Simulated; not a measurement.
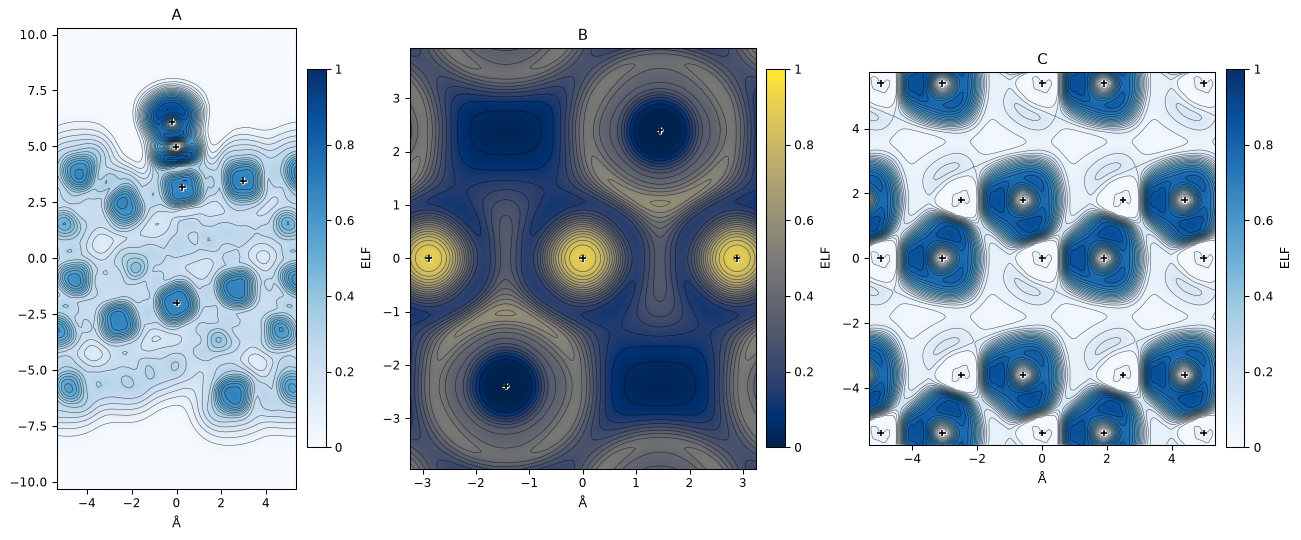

The ELF of 3 systems, each on a plane through atoms (crosses mark nuclei in the plane).

Theory: DFT PBE, scalar-relativistic, plane waves, PAW.

System 1: AlN, the (110) plane of the conventional cell. Space group P6₃mc.

System 2: Pt$_{36}$CO (slab), the (110) plane of the calculation cell, a cut from vacuum to vacuum. 

System 3: MnSb, the (110) plane of the conventional cell. Space group P6₃/mmc; computed pressure about −3 GPa in this cell; spin-polarised.

```xyz
4
Lattice="4.1500 0.0000 0.0000 -2.0750 3.5940 0.0000 0.0000 0.0000 5.7800" Properties=species:S:1:pos:R:3 pbc="T T T"
Mn    0.0000    0.0000    0.0000
Mn    0.0000    0.0000    2.8900
Sb    0.0000    2.3960    1.4450
Sb    2.0750    1.1980    4.3350
```

### Match each panel to its system.

Panel A is system 2, Pt$_{36}$CO: the plane holds Pt, C and O. C–O (1.15 Å): the ELF peaks at about 0.85 between the atoms. Panel B is system 3, MnSb: the plane holds Mn and Sb. Mn–Sb (2.80 Å): the ELF reaches about 0.55 near the midpoint. Panel C is system 1, AlN: the plane holds Al and N. Al–N (1.89 Å): the ELF peaks at about 0.90 between the atoms: a polar covalent bond.

Wall times: PBE single point (2 runs, 4 atoms), 1.2 s to 15 min each on 4 threads; PBE relaxation (38 atoms), 17 min on 8 threads. They ran on Intel Xeon Platinum 8259CL (Skylake/Cascade Lake). Each time covers all that its run computed. The hosts were shared with other jobs. The program was a development build.
